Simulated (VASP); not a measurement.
System: ZnO, space group P6_3mc, 4 atoms in the cell.

```cif
data_structure
_symmetry_space_group_name_H-M 'P6_3mc'
_symmetry_Int_Tables_number 186
_cell_length_a 3.2354
_cell_length_b 3.2354
_cell_length_c 5.2109
_cell_angle_alpha 90.000
_cell_angle_beta 90.000
_cell_angle_gamma 120.000
_cell_volume 47.24
loop_
_atom_site_label
_atom_site_type_symbol
_atom_site_symmetry_multiplicity
_atom_site_Wyckoff_symbol
_atom_site_fract_x
_atom_site_fract_y
_atom_site_fract_z
_atom_site_occupancy
Zn1 Zn 2 b 0.33333 0.66667 0.49966 1
O1 O 2 b 0.66667 0.33333 0.37935 1
```

VASP; DFT, PBE, plane waves, PAW, 12×12×6 k mesh, 520 eV cutoff.

What will the density of states look like?

There is a gap; over the k points computed it is 0.79 eV (direct among those points). The upper group of valence states starts about 6.2 eV under the valence-band top (which lies at −0.4 eV on this axis), with a gap beneath it; it holds about 32 electrons a cell. Within the window shown, the tallest peak of the filled states lies 4.3 eV under the valence-band top, at about 16 states per eV and cell.

The cell is at 7 GPa in this functional.

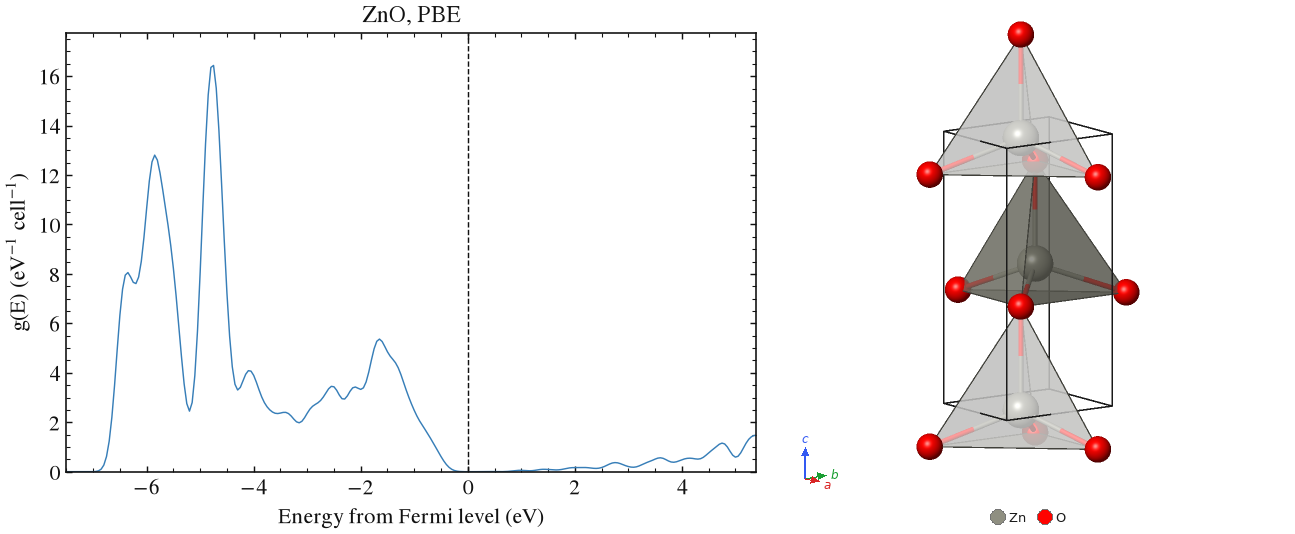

Density of states, beside the structure. Energies are counted from the Fermi level. The curve is built from the levels of the k mesh with Gaussians 0.3 eV wide, which also blur the band edges.

The PBE single point behind this (4 atoms in its input) took 64 s on one MPI rank of Intel Xeon Platinum 8488C. Command: `mpirun -np 1 vasp_std`. The host was shared, so the time is rough.
